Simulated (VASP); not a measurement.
## A series of single points on FePt

System: FePt (P4/mmm, 2 atoms in the cell).
Method: Kohn-Sham DFT of a periodic cell, PBE, VASP PAW PBE potentials, recommended, spin-polarised (VASP 6.6.1).

The 7 runs differ only in the geometry, by an even scaling of the cell at fixed fractional positions. The structure derives from an entry of the Crystallography Open Database.

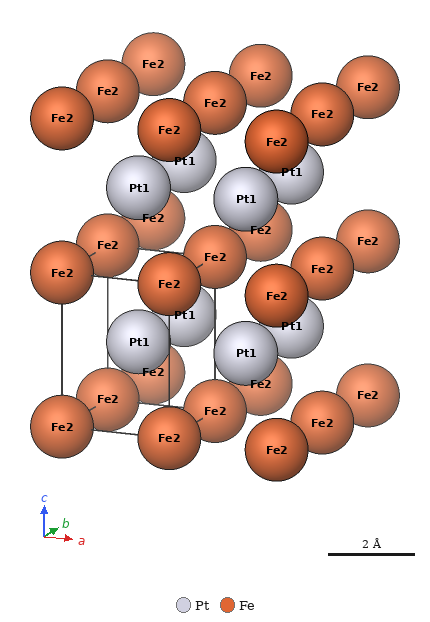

Figure 1. The structure of run 4 (spheres-only view of the cell of the calculation, repeated 2 × 2 × 2, seen slightly off an axis; atoms are numbered from 1 in the order of the input).

## INCAR of run 4
```
PREC     = Accurate       # precision mode
ENCUT    = 520            # plane-wave cutoff, eV
EDIFF    = 1E-7           # SCF threshold, eV
ISMEAR   = -1             # smearing method
SIGMA    = 0.05           # smearing width, eV
LREAL    = False          # projectors in reciprocal space
LASPH    = True           # aspherical terms in the spheres
NELM     = 100            # most SCF steps
ALGO     = Normal         # electronic algorithm
ISIF     = 2              # what is computed and relaxed
LWAVE    = False          # write WAVECAR
LCHARG   = False          # write CHGCAR
ISPIN    = 2              # spin polarisation
MAGMOM   = 0 3            # initial moments
LORBIT   = 11             # projections on sites
LMAXMIX  = 4              # l up to which the mixer works
GGA      = PE             # functional
NBANDS   = 20             # bands
```

## KPOINTS of run 4
```
regular mesh
0
Gamma
  10 10 7
```

## POSCAR of run 4
```
FePt
1.0
    2.7235000000      0.0000000000      0.0000000000
    0.0000000000      2.7235000000      0.0000000000
    0.0000000000      0.0000000000      3.7200000000
Pt Fe
1 1
Direct
    0.5000000000      0.5000000000      0.5000000000
    0.0000000000      0.0000000000      0.0000000000
```

Command:
```bash
cat potpaw_PBE.64/Pt/POTCAR potpaw_PBE.64/Fe/POTCAR > POTCAR
mpirun -np 1 vasp_std > vasp.out
```

Run 5 has the same physical settings and fractional positions; its lattice vectors (Å) are:
```
   2.741537    0.000000    0.000000
   0.000000    2.741537    0.000000
   0.000000    0.000000    3.744636
```

## Results, with one run withheld

```tsv
run	volume per atom (Å³)	free energy per atom, from the lowest run given (meV)	pressure (GPa)
1	12.969	54.27	18.94
2	13.245	26.83	12.91
3	13.521	9.14	7.62
4	13.796	0.00	2.97
5	14.072	?	?
6	14.348	3.30	−4.71
7	14.624	14.12	−7.92
```

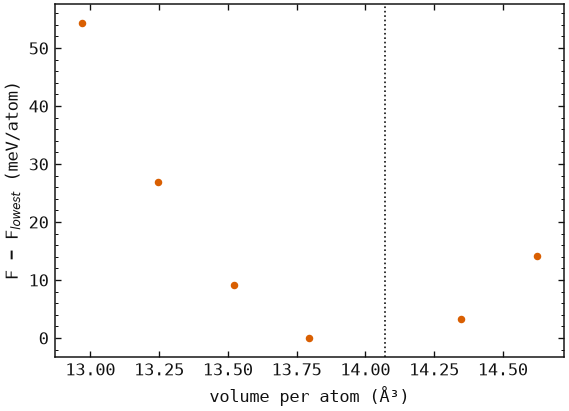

Figure 2. Free energy per atom of the runs given; the dotted line marks run 5.

Fit the runs given and predict run 5.

A cubic polynomial in V^(−2/3) (the Birch–Murnaghan form), fitted to the 6 runs given, misses them by at most 0.01 meV per atom. With x = V^(−2/3) − 0.17440 Å⁻², it reads F = 1.461 + 3029.4 x + 6.8801e+05 x² + 2.8659e+06 x³ (meV per atom). At run 5 it gives −1.66 meV per atom, and the run itself gives −1.65. The slope of the fit gives a pressure −dF/dV of −1.04 GPa there, and the run prints −1.10 GPa. The two needn't agree exactly: the fit is approximate, and the printed stress carries an error of its own. The fit has its minimum at 13.998 Å³ per atom, where V d²F/dV² gives 202 GPa. Cell shape and fractional positions are held, so this is the stiffness under even scaling; the relaxed bulk modulus wasn't computed.

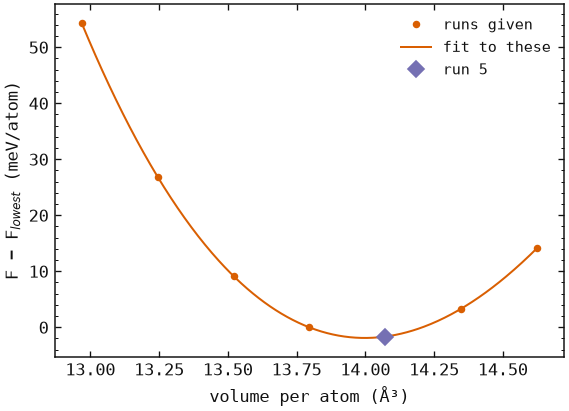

Figure 3. The fit and the withheld run.

## OSZICAR and lines of OUTCAR (run 5)
```
N       E                     dE             d eps       ncg     rms          rms(c)
DAV:   1     0.924999284495E+02    0.92500E+02   -0.83863E+03  7120   0.988E+02
DAV:   2    -0.123071936617E+02   -0.10481E+03   -0.91920E+02  6852   0.215E+02
DAV:   3    -0.161932164672E+02   -0.38860E+01   -0.37393E+01  7800   0.469E+01
DAV:   4    -0.162398300871E+02   -0.46614E-01   -0.46581E-01  7604   0.437E+00
DAV:   5    -0.162409864532E+02   -0.11564E-02   -0.11563E-02  7984   0.774E-01    0.163E+01
DAV:   6    -0.176873949679E+02   -0.14464E+01   -0.11829E+01  7500   0.648E+01    0.258E+01
DAV:   7    -0.149357572182E+02    0.27516E+01   -0.79247E+00  8636   0.607E+01    0.832E+00
DAV:   8    -0.148911955808E+02    0.44562E-01   -0.33475E-01  8316   0.747E+00    0.393E+00
DAV:   9    -0.148192732463E+02    0.71922E-01   -0.90318E-02  9784   0.549E+00    0.164E+00
DAV:  10    -0.148108759513E+02    0.83973E-02   -0.29085E-02 10072   0.262E+00    0.633E-01
DAV:  11    -0.148100022639E+02    0.87369E-03   -0.22919E-03  9716   0.692E-01    0.239E-01
DAV:  12    -0.148098932020E+02    0.10906E-03   -0.24090E-04  8600   0.163E-01    0.690E-02
DAV:  13    -0.148098969334E+02   -0.37314E-05   -0.29637E-05  8776   0.841E-02    0.388E-02
DAV:  14    -0.148098946865E+02    0.22468E-05   -0.60861E-06  9840   0.462E-02    0.121E-02
DAV:  15    -0.148098951826E+02   -0.49609E-06   -0.12856E-06  8540   0.186E-02    0.370E-03
DAV:  16    -0.148098952841E+02   -0.10150E-06   -0.21917E-07  5404   0.743E-03    0.164E-03
DAV:  17    -0.148098953010E+02   -0.16875E-07   -0.57959E-08  3756   0.217E-03
   1 F= -.14809895E+02 E0= -.14804124E+02  d E =-.115418E-01  mag=     3.3124
[... from OUTCAR:]
  free energy    TOTEN  =       -14.80989530 eV
  energy without entropy =      -14.79835351  energy(sigma->0) =      -14.80412440
 E-fermi :   8.4448     XC(G=0): -12.9441     alpha+bet :-14.4098
  free  energy   TOTEN  =       -14.8098953010 eV
  energy  without entropy=      -14.7983535055  energy(sigma->0) =      -14.80412440
```

Notes: Spin–orbit coupling is left out, which matters for Pt.

Wall-clock times with 2 atoms in the input: PBE single point, 64 s; PBE equation of state (5 runs), 57 to 75 s each. They ran on one MPI rank of Intel Xeon Platinum 8488C (Sapphire Rapids). This isn't a like-for-like benchmark. The hosts were shared with other jobs.
